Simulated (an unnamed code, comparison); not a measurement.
System: CaMn₂Bi₂ (trigonal La2O3-type), space group P-3m1 (No. 164).

Method: density functional and related methods for the ideal system with static nuclei, beside a published experiment (unnamed code).

```tsv
setting	value
measurement temperature	296 K
```

The measurement: single-crystal XRD; Bi self-flux grown crystal.

Settings: LDA: 420 eV, k mesh 12×12×6, own relaxed cell; PBE: 420 eV, k mesh 10×10×6, own relaxed cell; r2SCAN: 500 eV, k mesh 10×10×6, own relaxed cell.

What does the calculation give for the distance Ca–Bi by several levels of theory beside the measured value? The cases: LDA; PBE; r2SCAN.

The measured value is 3.266 ± 0.001 Å. Nearest: PBE. From nearest to farthest: PBE 3.268 (under 0.05 % off); r2SCAN 3.274 (+0.3 %); LDA 3.146 (−3.7 %) (values in Å). The measurement lies within the span of the levels.

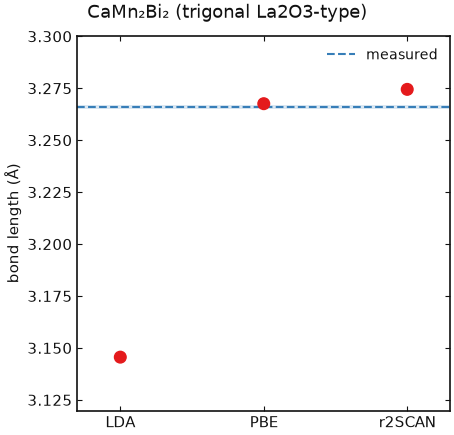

Caveats: about the measurement and the calculation: same bond, six equal ones around Ca; runs made as convergence tests (coarser mesh, lower cutoff, thinner slab) are left out here.

Notes kept with the whole set of runs made for this paper; some concern runs or levels that aren't shown here:
- the PBE run may lie on a higher electronic state than the lowest, so its differences and fits are less sure
- the r2SCAN run may lie on a higher electronic state than the lowest, so its differences and fits are less sure
- the LDA run may lie on a higher electronic state than the lowest, so its differences and fits are less sure
- the PBE (300 eV and coarse mesh) run may lie on a higher electronic state than the lowest, so its differences and fits are less sure
- Formation energies are given only at levels for which runs of the elements are at hand.
- Runs in an order other than the parallel one start from the cell relaxed with parallel moments.
- Several LDA runs start on purpose from the saved state of the run before and warn of a different spin seed; their moments stay within 0.005 μB of the ground state's.
- Several PBE (300 eV and coarse mesh) runs start on purpose from the saved state of the run before and warn of a different spin seed; their moments stay within 0.005 μB of the ground state's.
- Several PBE runs start on purpose from the saved state of the run before and warn of a different spin seed; their moments stay within 0.005 μB of the ground state's.
- Several r2SCAN runs start on purpose from the saved state of the run before and warn of a different spin seed; their moments stay within 0.005 μB of the ground state's.
- The PBE (300 eV and coarse mesh) energy-volume fit is poor and is not used.
- The PBE without spin polarisation relaxation changes the shape of the cell by up to 25 % along one direction and so leaves the measured structure; properties taken at that cell are left out.
- the start cell is a database cell that was itself relaxed by computation, not a measured one; it is no yardstick for the cells computed here.

Cost: 6 of the runs behind this (unnamed code; inputs of 5 to 10 atoms) took 2.5 to 9.2 min of wall time each (median 5 min), on 1 to 4 threads of various AMD EPYC, Arm Neoverse and Intel Xeon processors. Among them: r2SCAN cell relaxation, 2.5 min on 4 threads; PBE cell relaxation (2 runs), 2.6 to 5.3 min each on 4 threads; LDA cell relaxation, 4.7 min on 4 threads; PBE single point, 9.2 min on 4 threads. Launch command of the longest: `dft run input.yaml --threads 4 --pin off --max-ram 10240MiB --backend cpu --events-out ev --progress --plain --runs-dir out`. Each time covers all that its run computed. The hosts were shared with other jobs. The unnamed code was a development build.
